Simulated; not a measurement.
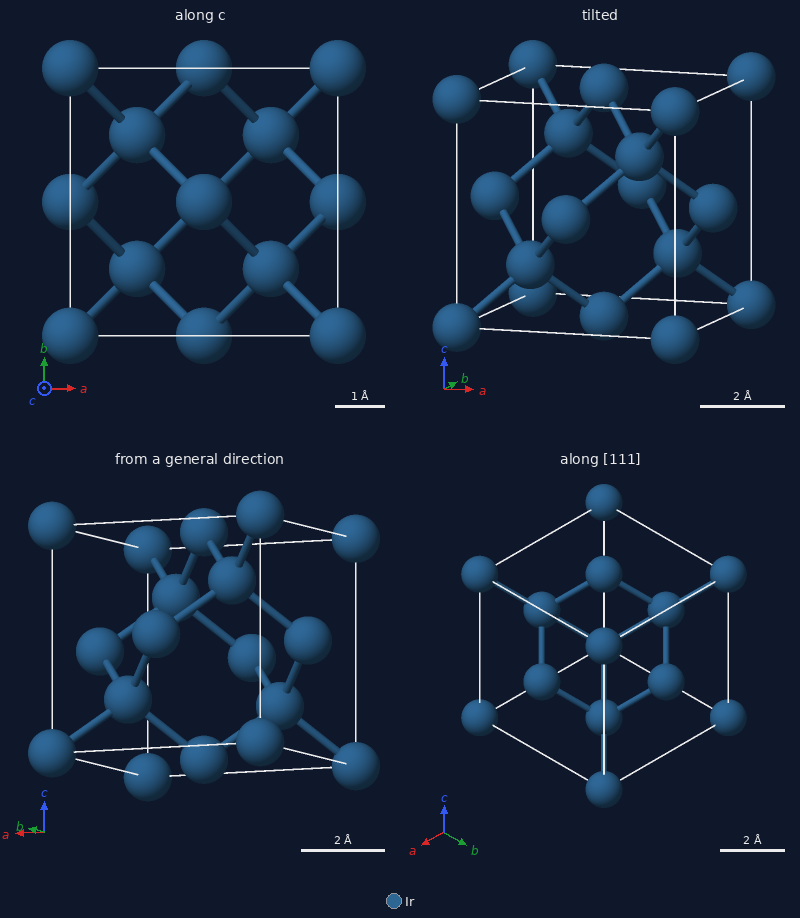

The image is a ball-and-stick drawing of a crystal, viewed along the c axis, slightly off an axis, from a general direction and along [111]. The wireframe shows the conventional unit cell.

Cell constants: a = 5.57 Å, b = 5.57 Å, c = 5.57 Å, α = 90.00°, β = 90.00°, γ = 90.00°.

Q: How many atoms does the cell contain?

A: 8 (iridium), counting shared atoms by their share.

Q: What lattice type does the structure have?

A: Face-centred cubic.

Q: Name the space group.

A: Fd-3m (No. 227), with Ir on 8a.

Starting structure: a structure listed in the Materials Project, with elements exchanged, so it need not be a known form of the compound. The final geometry of a relaxation with the program, DFT PBE, scalar-relativistic, plane waves, PAW is shown.

Run time: the PBE cell relaxation behind this (2 atoms in its input) took 20 s on one thread of Arm Neoverse V1, with a peak memory of 0.36 GiB. The host was shared with other jobs. The program was a development build.
